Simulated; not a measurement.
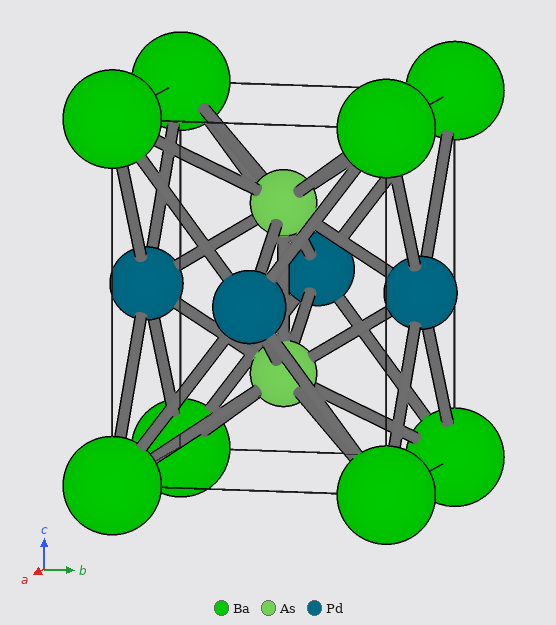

Drawn in the ball-and-stick manner and seen slightly off an axis. The conventional unit cell is drawn as a box. Cell: a = 4.41 Å, b = 4.41 Å, c = 5.78 Å, α = 90.00°, β = 90.00°, γ = 90.00°.

The initial geometry was a structure listed in the Materials Project. Earlier steps of the study may have refined or changed the cell and positions. It was run through an electronic-structure code as a DFT input.

**What is this?**

The structure is one of BaAs2Pd2. The atoms follow space group P4/mmm (No. 123); the Bravais lattice is primitive tetragonal. Content of the cell: 1 Ba, 2 As, 2 Pd (Z = 1). Ba bonds to eight As and eight Pd (about 3.5 Å to As, 3.6 Å to Pd). Each As atom has four Ba, four Pd and one As (about 3.5 Å to Ba, 2.6 Å to Pd, 2.7 Å to As) around it. With all bonds counted the structure is a three-dimensional framework. Leaving out the bonds to Ba, what remains is AsPd layers parallel to (001).

The calculation: DFT PBE, scalar-relativistic, plane waves, PAW, with plane-wave cutoff 420 eV, an 8×8×6 sampling of the Brillouin zone, Gaussian smearing of 0.1 eV, no spin polarisation.

**Predict the gap.**

No gap: in this calculation bands cross the Fermi level.

**How are the electrons shared out in a Bader analysis?**

Ba +1.31 e; As -0.39 e; Pd -0.26 e.

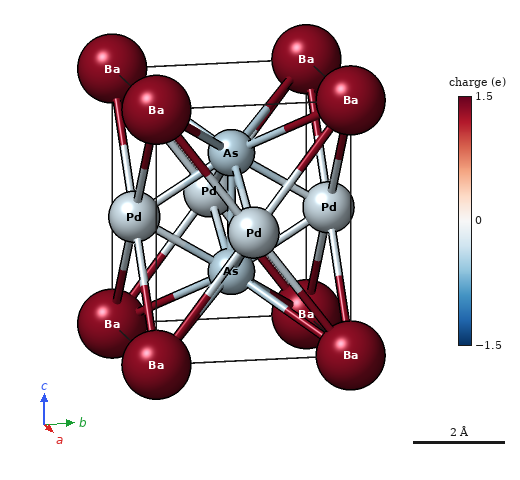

The atoms coloured by those charges. The run's cell of 5 atoms is drawn.

**Has the structure come to rest?**

Yes. All forces vanish to within 0.01 eV/Å. The pressure is 0.0 GPa, close to zero.

Cost: a run of the PBE single point behind this (5 atoms in its input) took 50 s on 2 threads of Arm Neoverse V1, with a peak memory of 0.72 GiB. The command was `dft run input.yaml --threads 2 --pin off --max-ram 5120MiB --backend cpu --events-out ev --progress --plain --runs-dir out`. The host was shared with other jobs. The program was a development build.
